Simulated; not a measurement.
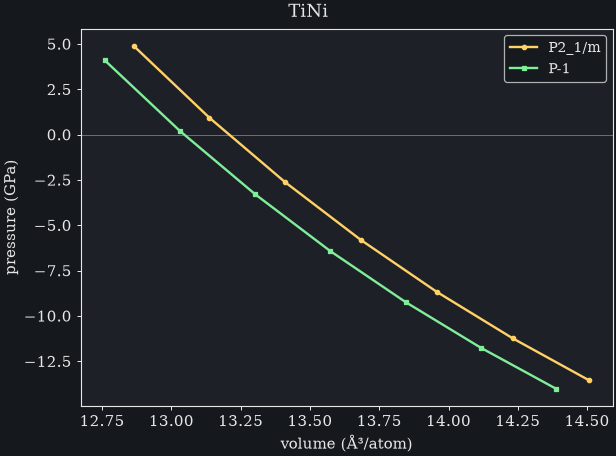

Plotted: pressure against volume, with one curve for each structure, for TiNi.

Method: plane-wave DFT, collinear spins; energies at scaled volumes of the given cell, shape and fractions fixed, counted from the fit's minimum, third-order Birch-Murnaghan fit. Level: PBEsol, collinear spin.

occupations Fermi–Dirac; smearing width 0.05 eV; potentials built-in PAW; wave cutoff 420 eV; density cutoff 1680 eV.

Settings that differ: P2_1/m: k mesh 9×7×6; P-1: k mesh 10×7×6.

Question: Order the curves by fitted equilibrium volume, smallest first.

Answer: P-1 13.046, P2_1/m 13.206 Å³/atom.

Question: For P2_1/m: read off the course of the pressure.

Answer: It falls from 4.90 GPa at volume 12.86 Å³/atom to −13.54 GPa at 14.51 Å³/atom, and changes sign near 13.21 Å³/atom.

Question: For P-1: read off the course of the pressure.

Answer: It falls from 4.10 GPa at volume 12.76 Å³/atom to −14.02 GPa at 14.39 Å³/atom, and changes sign near 13.05 Å³/atom.

Keep in mind: the atomic fractions, and in a volume scan the shape, are frozen while scaling, which makes layered, chain and framework solids too stiff.

Run times: of two timed runs behind this (PBEsol equation of state; inputs of 4 atoms), the shorter took 2.9 min of wall time and the longer 5.8 min, on one thread of Intel Xeon at 2.3 GHz. The hosts were shared, and the program was a development build.
